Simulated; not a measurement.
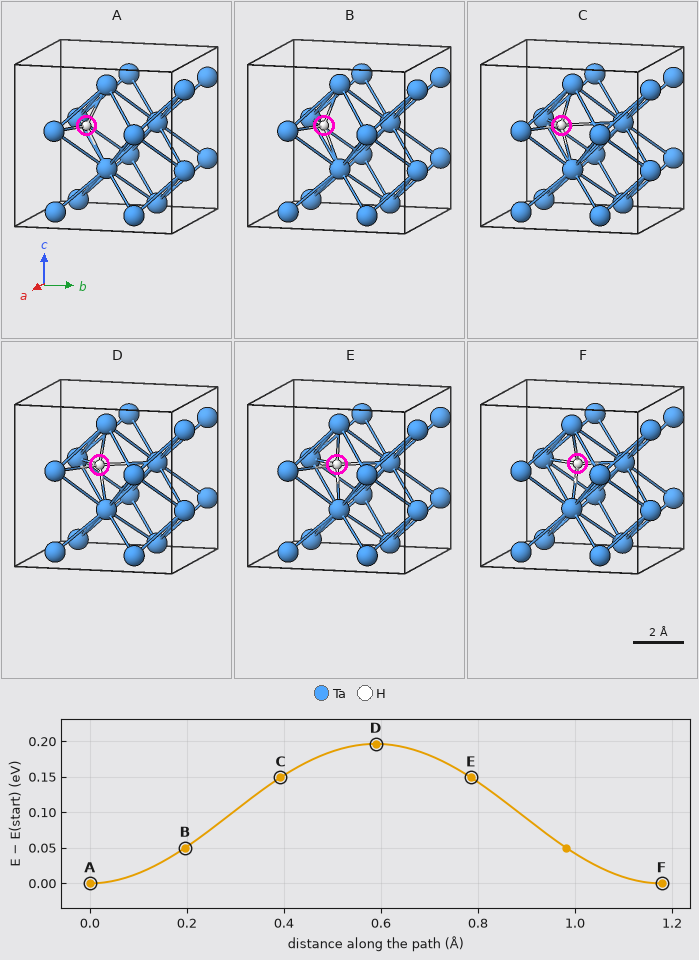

A search for the minimum-energy path of a defect cell of composition Ta16H (17 atoms in the cell) by the nudged elastic band. Images are numbered from 0 (start) to 6 (end). Frames A to F are images 0, 1, 2, 3, 4, 6. The picture is a ball-and-stick view of the simulation cell (origin moved), seen slightly off an axis. The moving atom is ringed, with any periodic copies. Bonds to atoms that aren't drawn are left out.

All numbers below come from an electronic-structure code, DFT PBE, scalar-relativistic, plane waves, PAW.

Input file:
```yaml
crystal:
  lattice:
    - [6.6381247865, 0.0, 0.0]
    - [0.0, 6.6381247865, 0.0]
    - [0.0, 0.0, 6.6381247865]
  atoms:
    - { symbol: Ta, position: [-0.0079644863, -0.0051759768, 2.31097e-05] }
    - { symbol: Ta, position: [0.5079473249, -0.0051620962, 1.99125e-05] }
    - { symbol: Ta, position: [-0.0006370936, 0.5016800826, -2.1295e-06] }
    - { symbol: Ta, position: [0.0010947806, 0.0005055112, 0.4999901448] }
    - { symbol: Ta, position: [0.2499918914, 0.2551445183, 0.2579143534] }
    - { symbol: Ta, position: [0.5006343959, 0.5016778588, -5.0489e-06] }
    - { symbol: Ta, position: [0.4988989955, 0.0005082369, 0.4999890534] }
    - { symbol: Ta, position: [0.7500038372, 0.2494944888, 0.2489104174] }
    - { symbol: Ta, position: [-0.0007731534, 0.5008836234, 0.5000061783] }
    - { symbol: Ta, position: [0.2499983585, 0.7482385866, 0.2507093943] }
    - { symbol: Ta, position: [0.2499990359, 0.2551125727, 0.7420940059] }
    - { symbol: Ta, position: [0.5007756085, 0.5008805734, 0.5000021295] }
    - { symbol: Ta, position: [0.7499957117, 0.7491189277, 0.2507653485] }
    - { symbol: Ta, position: [0.7500033242, 0.2494768403, 0.7511168115] }
    - { symbol: Ta, position: [0.2500009641, 0.7482595904, 0.7492965517] }
    - { symbol: Ta, position: [0.7500010691, 0.749130663, 0.7492050907] }
    - { symbol: H, position: [0.2499899877, 0.1247830502, 3.42546e-05] }
basis:
  ecutwfc: 420
  xc_grid: 2
kpoints:
  mp_grid: { grid: [4, 4, 4], shift: [0.5, 0.5, 0.5] }
hamiltonian:
  xc: pbe
scf:
  occupations: { method: gaussian, width: 0.1 }
output:
  forces: true
neb:
  images: 5
  f_tol: 0.05
  max_iterations: 70
  order_check: false
  final_atoms:
    - { symbol: Ta, position: [-0.0051759768, -0.0079644863, 2.31097e-05] }
    - { symbol: Ta, position: [0.5016800826, -0.0006370936, -2.1295e-06] }
    - { symbol: Ta, position: [-0.0051620962, 0.5079473249, 1.99125e-05] }
    - { symbol: Ta, position: [0.0005055112, 0.0010947806, 0.4999901448] }
    - { symbol: Ta, position: [0.2551445183, 0.2499918914, 0.2579143534] }
    - { symbol: Ta, position: [0.5016778588, 0.5006343959, -5.0489e-06] }
    - { symbol: Ta, position: [0.5008836234, -0.0007731534, 0.5000061783] }
    - { symbol: Ta, position: [0.7482385866, 0.2499983585, 0.2507093943] }
    - { symbol: Ta, position: [0.0005082369, 0.4988989955, 0.4999890534] }
    - { symbol: Ta, position: [0.2494944888, 0.7500038372, 0.2489104174] }
    - { symbol: Ta, position: [0.2551125727, 0.2499990359, 0.7420940059] }
    - { symbol: Ta, position: [0.5008805734, 0.5007756085, 0.5000021295] }
    - { symbol: Ta, position: [0.7491189277, 0.7499957117, 0.2507653485] }
    - { symbol: Ta, position: [0.7482595904, 0.2500009641, 0.7492965517] }
    - { symbol: Ta, position: [0.2494768403, 0.7500033242, 0.7511168115] }
    - { symbol: Ta, position: [0.749130663, 0.7500010691, 0.7492050907] }
    - { symbol: H, position: [0.1247830502, 0.2499899877, 3.42546e-05] }
```

Run as
```bash
dft run input.yaml --threads 4 --pin off --max-ram 8192MiB --backend cpu --events-out ev --progress --plain --runs-dir out
```

> What happens along the path, and what is the barrier?

The H atom travels furthest, 1.18 Å from end to end, along [−1 1 0], on a straight line. At the highest image its nearest neighbour (Ta) is 1.84 Å away, against 1.92 Å at the start, and the surrounding atoms stand up to 0.04 Å off the mean of their end positions. The two ends have the same energy, and the highest point, image 3, lies 0.196 eV above the start. The band converged in 4 iterations, with a climbing image at the top.

Limits of the set-up: the periodic images lie only 6.6 Å apart, so the values are limited by the cell's size.

The PBE path search behind this (17 atoms in its input) needed 22 min of wall time on 4 threads of Arm Neoverse V1, with a peak memory of 4.5 GiB. The host was shared, and the program was a development build.
